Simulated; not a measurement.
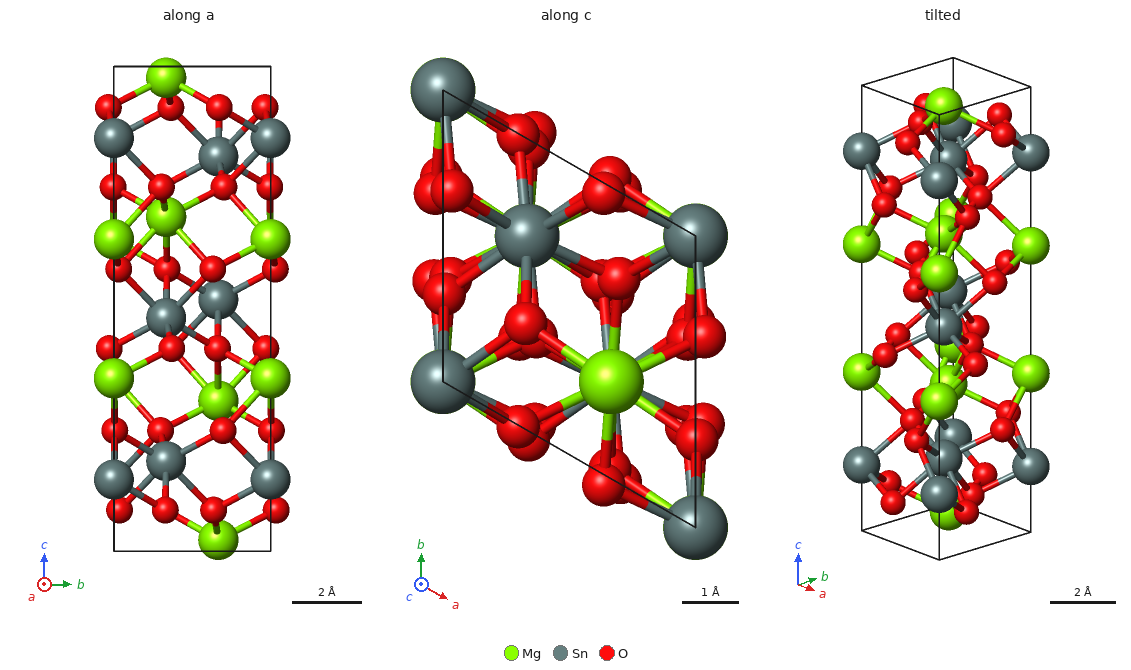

The figure gives a ball-and-stick picture of the atoms, viewed along the a axis, along the c axis and slightly off an axis. The wireframe shows the conventional unit cell. Cell: a = 5.265 Å, b = 5.265 Å, c = 14.105 Å, α = 90.00°, β = 90.00°, γ = 120.00°.

Summary of the structure:

It has the composition MgSnO$_{3}$. The structure has R-3 (No. 148) symmetry and a rhombohedral (trigonal R) lattice. In the cell are 6 Mg, 6 Sn, 18 O, which makes 6 formula units. Mg is coordinated by six O in a distorted octahedral arrangement at about 2.1 to 2.2 Å. Sn bonds to six O in a distorted octahedral arrangement at about 2.0 to 2.1 Å. The O atoms are each bonded to two Mg and two Sn (about 2.1 to 2.2 Å to Mg, 2.0 to 2.1 Å to Sn). The bonds build a three-dimensional framework.

It derives from a structure listed in the Materials Project. Earlier steps of the study may have refined or changed the cell and positions. The program was used for an electronic-structure calculation on it.

The HSE06 single point behind this (10 atoms in its input) took 4.8 min of wall time on 4 threads of Intel Xeon at 2.5 GHz (Skylake/Cascade Lake), with a peak memory of 2.2 GiB. The host was shared with other jobs. The program was a development build.
